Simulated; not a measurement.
```
Ti Si
1.0
     3.49153    0.00000    0.00000
     0.00000   13.16905    0.00000
     0.00000    0.00000    3.53170
Ti Si
4 8
Direct
  0.00000 0.10191 0.75000
  0.50000 0.60191 0.75000
  0.00000 0.89809 0.25000
  0.50000 0.39809 0.25000
  0.00000 0.43930 0.75000
  0.50000 0.93930 0.75000
  0.00000 0.56070 0.25000
  0.50000 0.06070 0.25000
  0.00000 0.75035 0.75000
  0.50000 0.25035 0.75000
  0.00000 0.24965 0.25000
  0.50000 0.74965 0.25000
```

Space group Cmcm; a structure from a database of computed crystals, not necessarily the ambient phase; computed pressure about 4 GPa in this cell; computed without spin polarisation.

Theory: DFT PBEsol, scalar-relativistic, plane waves, PAW.

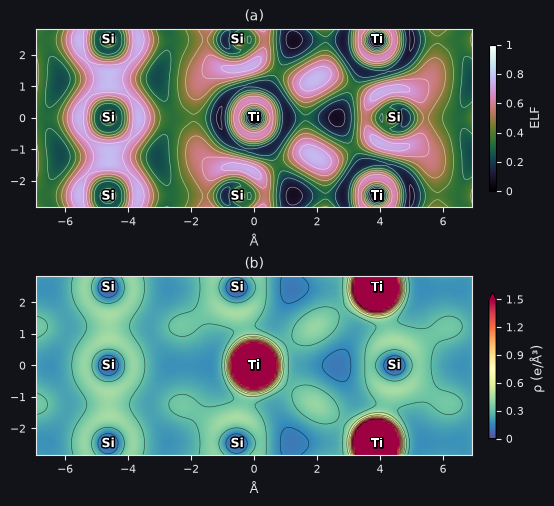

TiSi2. (a) electron localisation function; (b) valence pseudo-density on the (101) plane of the conventional cell.

Describe what can be read from this map.

Answer.
- The section cuts through Ti and Si sites.
- Ti–Si (2.54 Å): ρ is about 0.33 e/Å³ halfway; the ELF peaks at about 0.75 in the valence shell of Si, 0.9 Å from its nucleus, and is about 0.40 at the midpoint.
- Si–Si (2.48 Å): ρ at the midpoint is about 0.41 e/Å³; the ELF peaks at about 0.75 between the atoms.
- Between the atoms the lowest density in this plane is 0.11 e/Å³.
- The features right at Ti lie inside the PAW spheres, where the map follows smoothed inner orbitals and isn't to be read closely.

Does the calculation give a band gap?

Answer. It has no gap at the Fermi level at this level of theory.

Cost: the run behind this (6 atoms in its input) took 98 s (wall time) on one thread of Intel Xeon 6975P-C (Granite Rapids), with a peak memory of 0.65 GiB. The command was `dft run input.yaml --threads 1 --pin off --max-ram 2560MiB --backend cpu --events-out ev --progress --plain --runs-dir out`. The host was shared, so the time is rough. The program was a development build.
